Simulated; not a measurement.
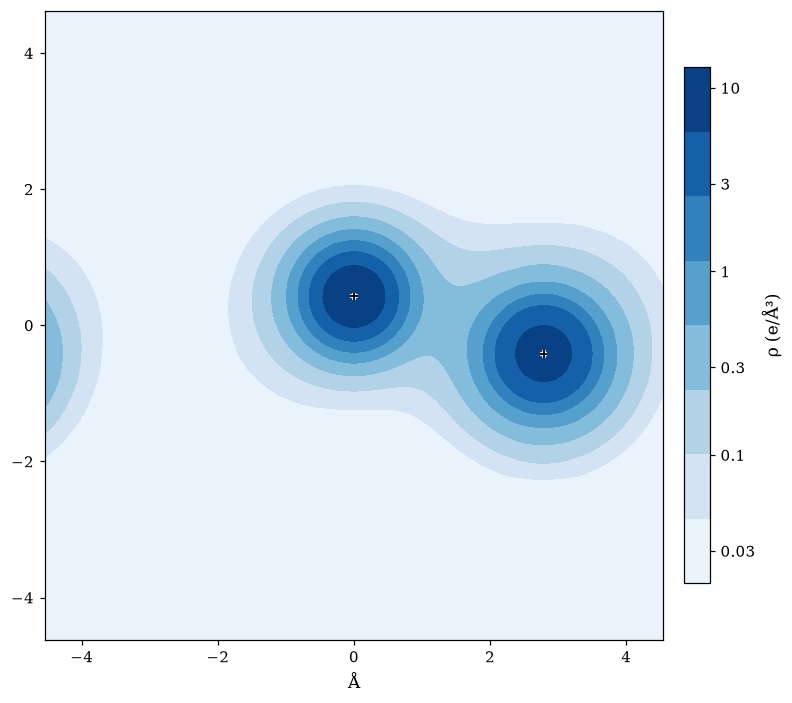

The valence electron density on a plane through atoms (crosses mark nuclei in the plane).

These are results of an electronic-structure code, DFT PBE+D3(BJ), scalar-relativistic, plane waves, PAW, not measurements.

Candidates:
A. InBi (slab), a = 4.87 Å, b = 4.79 Å, c = 28.00 Å, α = 90.00°, β = 90.00°, γ = 120.49°. Changed on purpose from its base cell (strain along x +0.020, atoms relaxed).
B. PbI$_{2}$, a = 4.56 Å, b = 4.56 Å, c = 63.00 Å, α = 90.00°, β = 90.00°, γ = 120.00°. Space group R-3m; a cell that goes back to a database of computed crystals (as listed there, or changed since), not necessarily the ambient phase.

Question: Which system is this?

Answer: Candidate A: InBi on the (110) plane of the calculation cell, a cut from vacuum to vacuum, which holds In and Bi. In–Bi (2.91 Å): the density is about 0.32 e/Å³ at the midpoint.

Wall time of the runs: PBE+D3(BJ) relaxation (2 atoms), 2.1 min; PBE+D3(BJ) cell relaxation (9 atoms), 20 min. They ran on one thread (processor not recorded). The times give a sense of scale, and aren't a controlled comparison. The program was a development build.
